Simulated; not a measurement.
System: SrCd₂P₂, space group P-3m1 (No. 164).

Input file:
```
crystal:
  lattice:
    - [4.3094842671, 0.0, 0.0]
    - [-2.1547421335, 3.7321228525, 0.0]
    - [0.0, 0.0, 7.1831233587]
  atoms:
    - { symbol: Sr, position: [0.0, 0.0, 0.0] }
    - { symbol: Cd, position: [0.3333333333, 0.6666666667, 0.6350763057] }
    - { symbol: Cd, position: [0.6666666667, 0.3333333333, 0.3649236943] }
    - { symbol: P, position: [0.6666666667, 0.3333333333, 0.7475480836] }
    - { symbol: P, position: [0.3333333333, 0.6666666667, 0.2524519164] }
kpoints:
  mp_grid: { grid: [6, 6, 4] }
hamiltonian:
  xc: pbesol
scf:
  occupations: { method: fixed }
phonons:
  method: dfpt
  dielectric: true
  qpoints: [[0, 0, 0]]
  rigid_motions: translations
```

Run as:
```bash
dft run input.yaml --threads 4 --pin off --max-ram 5529MiB --backend cpu --events-out ev --progress --plain --runs-dir out
```

Computed with an electronic-structure code: perturbation theory at the zone centre of a relaxed insulator, optical modes (intensities summed over a level), dielectric tensors and Born charges, a negative frequency is imaginary, spin-unpolarised plane waves. Level: PBEsol.

periodic directions 3; potentials PAW; wave cutoff 420 eV; k mesh 6×6×4.

What does the calculation give for the infrared spectrum of the zone-centre phonons?

The strongest infrared line is at 233.1 cm⁻¹, followed by 178.7 (48 % of it) and 148.4 (7 % of it).

| frequency (cm⁻¹) | degeneracy | infrared ((debye/Å)²/amu) |
| --- | --- | --- |
| 72.8 | 2 | 0 |
| 102.7 | 2 | 0.376 |
| 103.1 | 1 | 0 |
| 148.4 | 1 | 2.72 |
| 178.7 | 1 | 17.9 |
| 233.1 | 2 | 37.4 |
| 246.1 | 2 | 0 |
| 256.2 | 1 | 0 |

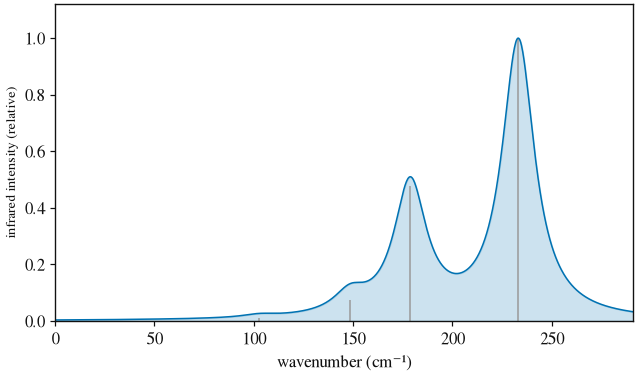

Lines are broadened by Lorentzians of 20 cm⁻¹ full width; the spectrum is scaled to its strongest line. These are zero-field (TO) frequencies; inactive modes don't show.

Note: response not fully shown to be converged on the k mesh.

The PBEsol phonon run behind this took 3.6 min (wall time) on 4 threads of Arm Neoverse V2, with a peak memory of 3.6 GiB. The host was shared, and the program was a development build.
